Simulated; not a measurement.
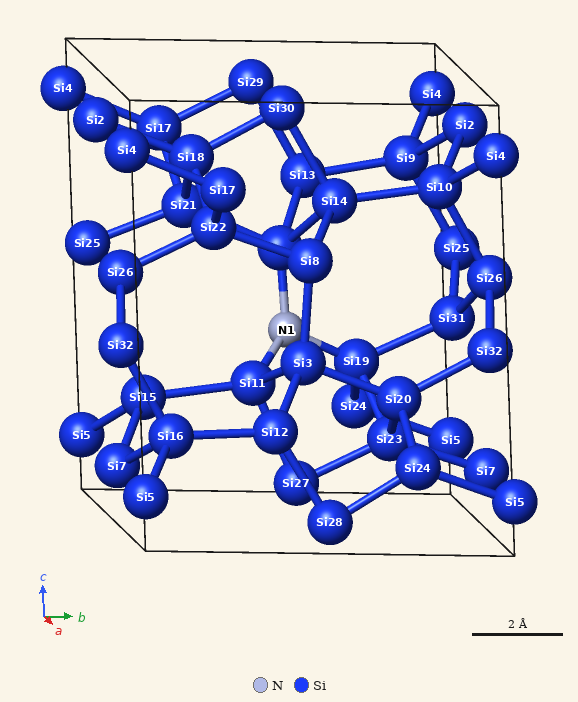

**Figure 1.** The structure (ball-and-stick view of the cell of the calculation, seen slightly off an axis; atoms are numbered from 1 in the order of the input). An atom can appear more than once, as a periodic image. Near neighbours in the periodic cell (some may lie outside the picture): N has 3 Si at 1.84 to 1.92 Å; Si has 4 Si at 2.32 to 2.53 Å; Si has 1 N at 1.84 to 1.92 Å and 3 Si at 2.35 to 2.53 Å; Si has 3 Si at 2.39 to 2.41 Å.

**Si31N: one change and its effect**

System: Si31N (defect cell, 32 atoms in the cell, total charge +1).
Method of run A: DFT PBE, scalar-relativistic, plane waves, PAW, spin-polarised.

The structure derives from a Materials Project entry. Text and figures count atoms from 1; the logs count them from 0 in places.

## Input, run A
```yaml
crystal:
  lattice:
    - [-1.0e-06, -7.691861, 0.0]
    - [6.1674, 1.922965, 6.288814]
    - [-7.661131, 1.922965, 6.288814]
  atoms:
    - { symbol: "N", position: [0.2742890484, 0.5241509814, 0.3976304138], spin: 0.2 }
    - { symbol: Si, position: [0.4655454893, 0.9963151527, 0.8836111796] }
    - { symbol: Si, position: [0.7101362175, 0.49399219, 0.3838133952] }
    - { symbol: Si, position: [0.9735472219, 0.9933398076, 0.8854311902] }
    - { symbol: Si, position: [0.031634163, 0.0006380216, 0.1251846565] }
    - { symbol: Si, position: [0.2908821779, 0.5132348581, 0.5812280184], spin: 0.2 }
    - { symbol: Si, position: [0.5175580838, 0.0128650419, 0.1236934513] }
    - { symbol: Si, position: [0.7889174569, 0.5093833169, 0.6207031487] }
    - { symbol: Si, position: [0.1632760016, 0.8839349162, 0.7671248851] }
    - { symbol: Si, position: [0.6659542704, 0.888134088, 0.7727610619] }
    - { symbol: Si, position: [0.392699506, 0.4091245663, 0.2939266894], spin: 0.2 }
    - { symbol: Si, position: [0.8882718885, 0.3819177199, 0.2537093364], spin: 0.2 }
    - { symbol: Si, position: [0.0991602352, 0.6140791271, 0.7168082767] }
    - { symbol: Si, position: [0.5833049502, 0.616287557, 0.7269730698] }
    - { symbol: Si, position: [0.3277763105, 0.1216735143, 0.2502946157] }
    - { symbol: Si, position: [0.8284281656, 0.1092945762, 0.2328529144] }
    - { symbol: Si, position: [0.0228918958, 0.241115579, 0.8074543687] }
    - { symbol: Si, position: [0.5110681014, 0.2438980232, 0.8104084439] }
    - { symbol: Si, position: [0.271895057, 0.7122860704, 0.3293154705], spin: 0.2 }
    - { symbol: Si, position: [0.7656166877, 0.7404565507, 0.314556259] }
    - { symbol: Si, position: [0.2397046321, 0.2649789158, 0.6655240458] }
    - { symbol: Si, position: [0.7398201226, 0.2594066831, 0.6853752955] }
    - { symbol: Si, position: [0.4839224222, 0.7588219581, 0.1874747925] }
    - { symbol: Si, position: [0.9974259434, 0.7475653536, 0.1932974339] }
    - { symbol: Si, position: [0.1452927188, 0.0157980522, 0.5664335613] }
    - { symbol: Si, position: [0.6457032754, 0.0185024101, 0.5699057091] }
    - { symbol: Si, position: [0.3886135504, 0.5180724299, 0.0727863488] }
    - { symbol: Si, position: [0.893339046, 0.5210553391, 0.0549710499] }
    - { symbol: Si, position: [0.1059182211, 0.4809893457, 0.9240613689] }
    - { symbol: Si, position: [0.5925710426, 0.4807948522, 0.9325571239] }
    - { symbol: Si, position: [0.3509490751, 0.9626545781, 0.4388996607] }
    - { symbol: Si, position: [0.8514741868, 0.9782988154, 0.4359346082] }
magnetization:
  spin_polarized: true
total_charge: 1
basis:
  ecutwfc: 420
  fft_grid_basis: typed
kpoints:
  mp_grid: { grid: [2, 2, 1] }
hamiltonian:
  xc: pbe
  pseudopotentials: { kind: paw }
scf:
  occupations: { method: gaussian, width: 0.05 }
output:
  forces: true
  stress: false
  eigenvalues: true
  bader: true
  write_density: true
  volumetric_format: npy
  populations: true
```

Launched with:
```bash
dft run input.yaml --threads 4 --pin off --max-ram 10240MiB --backend cpu --events-out ev --progress --plain --runs-dir out
```

Hardware: 4 threads of Arm Neoverse V1, 24 GiB of memory available, shared host.

## Output, shortened to warnings, some set-up lines, iterations and results (run A)
```
Basis set: ecut = 420 eV, 13067 PW (Γ), exchange–correlation on 108×128×144 points (8 copies of the dense FFT grid, shifted against one another)
Symmetry: 1 space group operations
k-points: 4
Initial density: superposition of atomic densities (chi_scale 0.1, normalization cell, long waves kept (reshape's long-wave potential 0.41 eV rms))
[...]
SCF iter   1: F=—  HF=-20101.775046 eV  |F-HF|=—  |Δ(HF+E_count)|=         —  Δρ=2.41e-2 (↑2.41e-2 ↓2.34e-2)  dr2=2.78e1  dr2_m=3.27e-2  M=0.000 μB ∫|m|=0.220 μB  β_m=0.30  …
SCF iter   2: F=—  HF=-20098.344676 eV  |F-HF|=—  |Δ(HF+E_count)|=    3.43e0  Δρ=1.75e-2 (↑1.75e-2 ↓1.73e-2)  dr2=1.27e1  dr2_m=1.79e-2  M=0.015 μB ∫|m|=0.174 μB  β_m=0.30  …
SCF iter   3: F=—  HF=-20095.997173 eV  |F-HF|=—  |Δ(HF+E_count)|=    2.35e0  Δρ=5.81e-3 (↑4.87e-3 ↓5.81e-3)  dr2=2.23e0  dr2_m=9.57e-3  M=0.000 μB ∫|m|=0.155 μB  β_m=0.30  …
SCF iter   4: F=—  HF=-20095.730422 eV  |F-HF|=—  |Δ(HF+E_count)|=   2.67e-1  Δρ=3.90e-3 (↑3.68e-3 ↓3.90e-3)  dr2=5.40e-1  dr2_m=4.84e-3  M=0.061 μB ∫|m|=0.125 μB  β_m=0.30  …
SCF iter   5: F=—  HF=-20095.673241 eV  |F-HF|=—  |Δ(HF+E_count)|=   5.72e-2  Δρ=1.31e-3 (↑1.31e-3 ↓1.28e-3)  dr2=7.46e-2  dr2_m=2.50e-3  M=0.113 μB ∫|m|=0.144 μB  β_m=0.30  …
[... 11 lines ...]
SCF iter  17: F=—  HF=-20095.708087 eV  |F-HF|=—  |Δ(HF+E_count)|=   1.13e-6  Δρ=2.69e-6 (↑2.20e-6 ↓2.69e-6)  dr2=2.75e-8  dr2_m=3.57e-8  M=0.084 μB ∫|m|=0.099 μB  β_m=0.99  …
SCF iter  18: F=—  HF=-20095.708089 eV  |F-HF|=—  |Δ(HF+E_count)|=   1.27e-6  Δρ=1.70e-6 (↑1.70e-6 ↓6.42e-7)  dr2=8.74e-8  dr2_m=5.56e-9  M=0.098 μB ∫|m|=0.116 μB  β_m=1.00  …
SCF iter  19: F=—  HF=-20095.708089 eV  |F-HF|=—  |Δ(HF+E_count)|=   1.81e-7  Δρ=6.36e-7 (↑4.01e-7 ↓6.36e-7)  dr2=3.42e-8  dr2_m=2.65e-10  M=0.095 μB ∫|m|=0.112 μB  β_m=0.82  …
SCF iter  20: F=-20095.708089 eV  HF=-20095.708089 eV  |F-HF|=3.33e-9  |Δ(HF+E_count)|=  5.97e-10  Δρ=2.25e-7 (↑2.25e-7 ↓1.90e-7)  dr2=4.32e-9  dr2_m=4.34e-11  M=0.095 μB …
SCF 1 converged in 20 iterations: F = -20095.708089 eV  dr2 = 4.32e-9
SCF converged after 20 iterations
Magnetization: 0.0945 μB (64.0473 up, 63.9527 down)
Absolute magnetization: 0.1118 μB (∫|ρ↑−ρ↓|, with the PAW one-centre terms)
Spin contamination: 0.0005 ħ² per cell (⟨S²⟩ above its minimum at these occupations)
Per-site moments (μB) at R_I (Å): [(0.0008496500073569679, 0.7598798447014594), (0.00033081681326597886, 0.9727991195080764), (0.00036719731541553157, 0.9633818219904371), (0.0001709316073022537, 0.9783393348197282), (0.000491199726085743, 0.9783393348197282), (0.000486695823171073, …
Free energy (F): -20095.708089 eV
Harris-Foulkes:  -20095.708089 eV  (|F-HF|=3.33e-9)
Internal energy: -20095.697854 eV  (E = F + TS)
E sigma→0 (E₀):  -20095.702971 eV
Entropy (-TS):   -0.010235 eV (-0.320 meV/atom)
Fermi energy:    5.508308 eV
--- Per-component energies (eV) ---
  E_band       = 57.629945
  E_kinetic    = 1353.490058
  E_local      = -1476.222060  (includes V_loc(G=0)·N_el)
  E_nonlocal   = 839.387811
  E_hartree    = 467.977806
  E_xc         = -1753.118511
  E_vxc        = -1502.140781  (∫ρ·V_xc dr)
  E_paw        = -16020.073583  (= ΣΔE_a)
  E_vpaw       = -92.841467  (= ΣTr[D̂ρ^β])
  E_aug_tail   = 0.000286  (compensation charges beyond the density's cutoff)
  E_ewald      = -3507.139660
  E_smearing   = -0.010235  (= −TS)
  E_closure    = -0.000000  (closes the sum)
  E_deformation_potential = 11.825684  (in the stress; not in F)
  Σ components = -20095.708089   (vs F -20095.708089, Δ=0.00e0)
--- Forces (eV/Å), atoms counted from 1 ---
[...]
```

Run B used a changed input.

## The two runs side by side

| quantity | run A | run B |
| --- | --- | --- |
| outcome | converged | converged |
| free energy per atom (eV) | −627.9909 | −627.8147 |
| gap on the mesh (eV) | 0.00 | 0.00 |
| net moment of the cell (μB) | 0.09 | 0.00 |
| absolute moment of the cell (μB) | 0.11 | 0.00 |
| largest force (eV/Å) | 0.252 | 0.035 |
| SCF iterations | 20 | 15 |
| irreducible k-points | 4 | 4 |
| plane waves at Γ | 13067 | 13067 |
| wall time (shared host) | 2.5 min | 2.4 min |

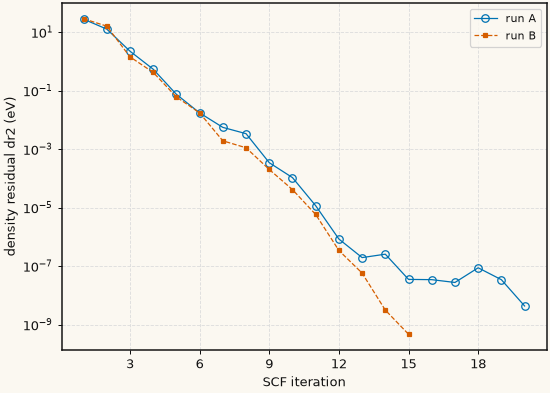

**Figure 2.** Convergence of the two runs: density residual dr2 against the SCF iteration. Run A takes 20 iterations in all, and run B takes 15.

Which change of the input explains these differences?

The change (lines with − go, lines with + come):
```diff
-total_charge: 1
```

The total energies belong to different systems, so their difference says nothing on which is more stable or more accurate. The net moment of the cell goes from 0.09 to 0.00 μB. The largest force goes from 0.252 to 0.035 eV/Å. A charged cell is computed with a uniform neutralising background, so its energy and pressure depend on the cell and aren't those of a real crystal. The SCF takes 15 iterations against 20.

## Output, shortened to warnings, some set-up lines, iterations and results (run B)
```
WARN: the starting moments were not kept: the SCF closed with an absolute magnetisation of 2.1e-5 μB, where they sum to 1 μB in size (5 sites). That is at most 0.1 of that sum. Measured as dr2_m measures the in/out step, that magnetisation stands 9.8e-12 eV from none, at or under the dr2_threshold of 1.0e-7 eV: it is no larger than a step whose dr2_m would equal this threshold. The system may …
Basis set: ecut = 420 eV, 13067 PW (Γ), exchange–correlation on 108×128×144 points (8 copies of the dense FFT grid, shifted against one another)
Symmetry: 1 space group operations
k-points: 4
Initial density: superposition of atomic densities (chi_scale 0.1, normalization cell, long waves kept (reshape's long-wave potential 0.41 eV rms))
[...]
SCF iter   1: F=—  HF=-20095.865829 eV  |F-HF|=—  |Δ(HF+E_count)|=         —  Δρ=2.40e-2 (↑2.40e-2 ↓2.31e-2)  dr2=2.87e1  dr2_m=2.76e-2  M=0.229 μB ∫|m|=0.319 μB  β_m=0.30  …
SCF iter   2: F=—  HF=-20093.602770 eV  |F-HF|=—  |Δ(HF+E_count)|=    2.26e0  Δρ=1.80e-2 (↑1.80e-2 ↓1.76e-2)  dr2=1.60e1  dr2_m=1.84e-2  M=0.030 μB ∫|m|=0.200 μB  β_m=0.30  …
SCF iter   3: F=—  HF=-20090.256791 eV  |F-HF|=—  |Δ(HF+E_count)|=    3.35e0  Δρ=4.11e-3 (↑3.84e-3 ↓4.11e-3)  dr2=1.43e0  dr2_m=1.03e-2  M=0.000 μB ∫|m|=0.159 μB  β_m=0.30  …
SCF iter   4: F=—  HF=-20090.045607 eV  |F-HF|=—  |Δ(HF+E_count)|=   2.11e-1  Δρ=3.48e-3 (↑3.11e-3 ↓3.48e-3)  dr2=4.20e-1  dr2_m=5.87e-3  M=0.000 μB ∫|m|=0.114 μB  β_m=0.30  …
SCF iter   5: F=—  HF=-20090.048204 eV  |F-HF|=—  |Δ(HF+E_count)|=   2.60e-3  Δρ=1.13e-3 (↑1.13e-3 ↓1.11e-3)  dr2=6.08e-2  dr2_m=3.19e-3  M=0.000 μB ∫|m|=0.092 μB  β_m=0.30  …
[... 6 lines ...]
SCF iter  12: F=—  HF=-20090.070117 eV  |F-HF|=—  |Δ(HF+E_count)|=   6.33e-6  Δρ=3.53e-6 (↑3.53e-6 ↓3.06e-6)  dr2=3.42e-7  dr2_m=2.96e-8  M=-0.000 μB ∫|m|=0.000 μB  β_m=0.92  …
SCF iter  13: F=—  HF=-20090.070118 eV  |F-HF|=—  |Δ(HF+E_count)|=   2.16e-7  Δρ=1.23e-6 (↑1.13e-6 ↓1.23e-6)  dr2=5.75e-8  dr2_m=5.19e-9  M=-0.000 μB ∫|m|=0.000 μB  β_m=0.96  …
SCF iter  14: F=—  HF=-20090.070118 eV  |F-HF|=—  |Δ(HF+E_count)|=   2.61e-8  Δρ=3.60e-7 (↑3.60e-7 ↓3.13e-7)  dr2=3.12e-9  dr2_m=4.50e-10  M=-0.000 μB ∫|m|=0.000 μB  β_m=0.98 …
SCF iter  15: F=-20090.070118 eV  HF=-20090.070118 eV  |F-HF|=3.64e-11  |Δ(HF+E_count)|=   2.96e-9  Δρ=9.90e-8 (↑7.86e-8 ↓9.90e-8)  dr2=4.67e-10  dr2_m=2.06e-11  M=-0.000 μB …
SCF 1 converged in 15 iterations: F = -20090.070118 eV  dr2 = 4.67e-10
WARN: the starting moments were not kept: the SCF closed with an absolute magnetisation of 2.1e-5 μB, where they sum to 1 μB in size (5 sites). That is at most 0.1 of that sum. Measured as dr2_m measures the in/out step, that magnetisation stands 9.8e-12 eV from none, at or under the dr2_threshold …
SCF converged after 15 iterations
Magnetization: -0.0000 μB (64.5000 up, 64.5000 down)
Absolute magnetization: 0.0000 μB (∫|ρ↑−ρ↓|, with the PAW one-centre terms)
Spin contamination: 0.0000 ħ² per cell (⟨S²⟩ above its minimum at these occupations)
[...]
```

For both runs: The k-point mesh is coarse for a cell of this size, so the results may not be converged. For run A: The cell is charged and computed with a neutralising background, so its energy and pressure depend on the cell and aren't those of a real crystal. For run B: Warnings: some starting moments were not kept.
